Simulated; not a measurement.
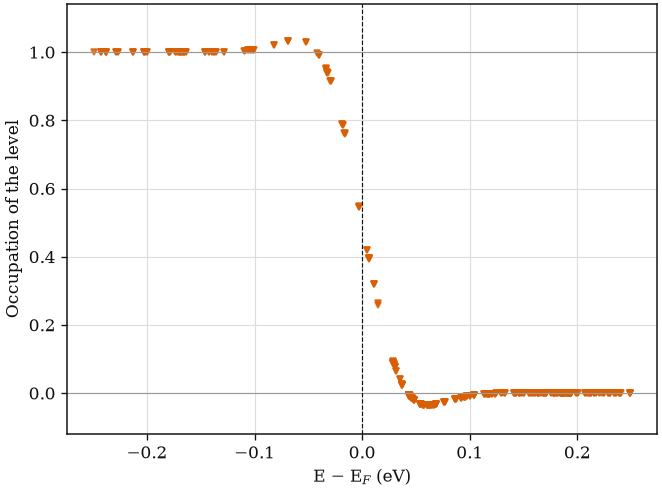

Occupations of the one-electron levels of the k mesh against their energy, from a run on CrCuO₂, space group R-3m (No. 166), 8 atoms in the cell, with the program.

Q: Which smearing scheme was used (Fermi-Dirac, Gaussian, Methfessel-Paxton or cold), and about what width?

A: Methfessel-Paxton smearing with a width of 0.05 eV. The occupations overshoot on both sides, up to 1.033 below the Fermi level and down to −0.035 above it; for the first-order scheme these extremes (±0.035) lie 1.22 widths, here 0.06 eV, from the Fermi level.

Time and hardware: the run behind this (8 atoms in its input) took 87 s of wall time on one thread of Arm Neoverse V1. The host was shared, and the program was a development build.
